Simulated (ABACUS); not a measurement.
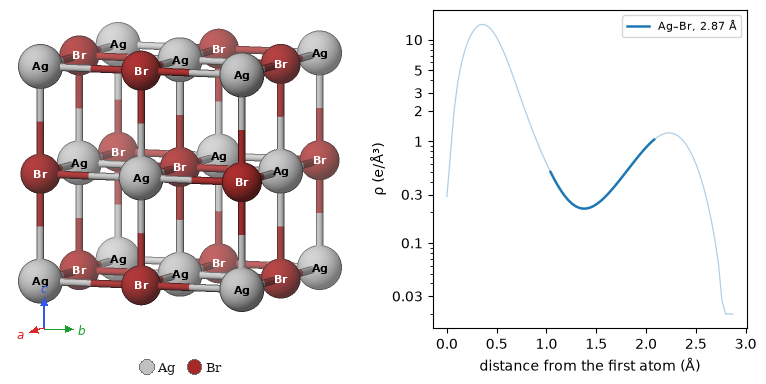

Figure. AgBr. Valence pseudo-density along straight lines between neighbouring atoms. Thin, pale parts lie inside the atomic spheres. The structure is drawn too.

Space group Fm-3m; computed pressure about 3 GPa in this cell.

These are results of Kohn-Sham DFT of a periodic cell, PBE, spin-orbit coupling, PseudoDojo NC FR 0.4 PBE standard (ABACUS), not measurements.

The density is the valence pseudo-density of a pseudopotential calculation; it isn't the true density close to the nuclei.

### What can be read from the curves?

Ag–Br (2.87 Å): ρ is about 0.22 e/Å³ halfway.

The PBE band structure with spin-orbit coupling behind this (2 atoms in its input) took 17 s on 4 MPI ranks of Intel Xeon Platinum 8488C (Sapphire Rapids). The host was shared with other jobs.
